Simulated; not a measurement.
**Ge: density, localisation and related maps**

The calculation's input:

```
crystal:
  lattice:
    - [3.9956487014, 0.0, 0.0]
    - [-1.9978243507, 3.46033328, 0.0]
    - [0.0, 0.0, 6.6027109586]
  atoms:
    - { symbol: Ge, position: [0.6666666667, 0.3333333333, 0.0629814339] }
    - { symbol: Ge, position: [0.3333333333, 0.6666666667, 0.5629814339] }
    - { symbol: Ge, position: [0.6666666667, 0.3333333333, 0.4370185661] }
    - { symbol: Ge, position: [0.3333333333, 0.6666666667, 0.9370185661] }
basis:
  ecutwfc: 500
kpoints:
  mp_grid: { grid: [12, 12, 6] }
hamiltonian:
  xc: r2scan
scf:
  occupations: { method: gaussian, width: 0.03 }
output:
  forces: true
  stress: true
  eigenvalues: true
  write_density: true
  write_potential: true
  elf: true
  volumetric_format: npy
```

Command:

```sh
dft run input.yaml --threads 2 --pin off --max-ram 5120MiB --backend cpu --events-out ev --progress --plain --runs-dir out
```

Below, planes, directions and counts refer to the conventional cell (a = 4.00 Å, b = 4.00 Å, c = 6.60 Å, α = 90.00°, β = 90.00°, γ = 120.00°).

Space group P6₃/mmc; a structure from a database of computed crystals, not necessarily the ambient phase.

Method: DFT r2SCAN, scalar-relativistic, plane waves, PAW.

The density is the valence pseudo-density of a PAW calculation; it isn't the true density close to the nuclei.

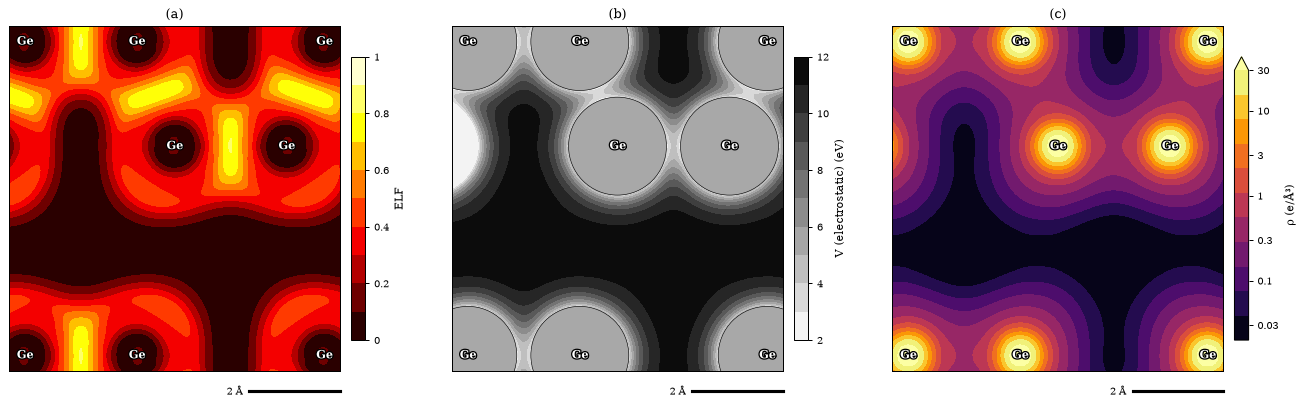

Figure 1. (a) electron localisation function; (b) electrostatic potential (local pseudopotential plus Hartree) felt by an electron; (c) valence electron density on the (110) plane of the conventional cell. Grey discs cover the atomic cores in the potential map.

> Describe what can be read from this map.

- The section cuts through Ge sites.
- Ge–Ge (2.45 Å): ρ is about 0.52 e/Å³ halfway; the ELF peaks at about 0.80 between the atoms, as expected for a covalent bond.
- Between the atoms the lowest density in this plane is 0.01 e/Å³.
- Outside the cores the potential energy rises away from the atoms and is highest about 2.6 Å from the nearest atoms; its zero is arbitrary.

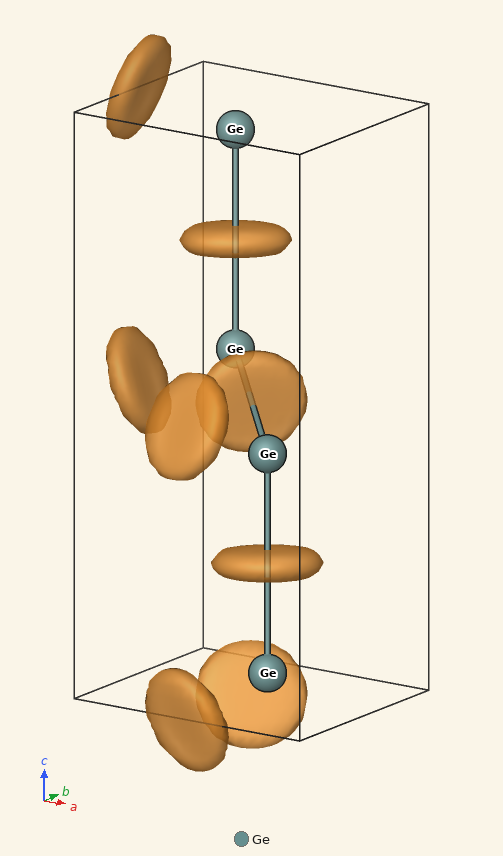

Figure 2. Isosurface of the ELF at 0.7 (orange), seen slightly off an axis. Core shells and regions of very low density are left out. Sticks mark near contacts.

> What do the ELF domains correspond to?

The ELF exceeds this value in eight regions between bonded Ge–Ge atoms (shared pairs), counted in one cell of 4 atoms. Any copies at cell faces, edges or corners count once.
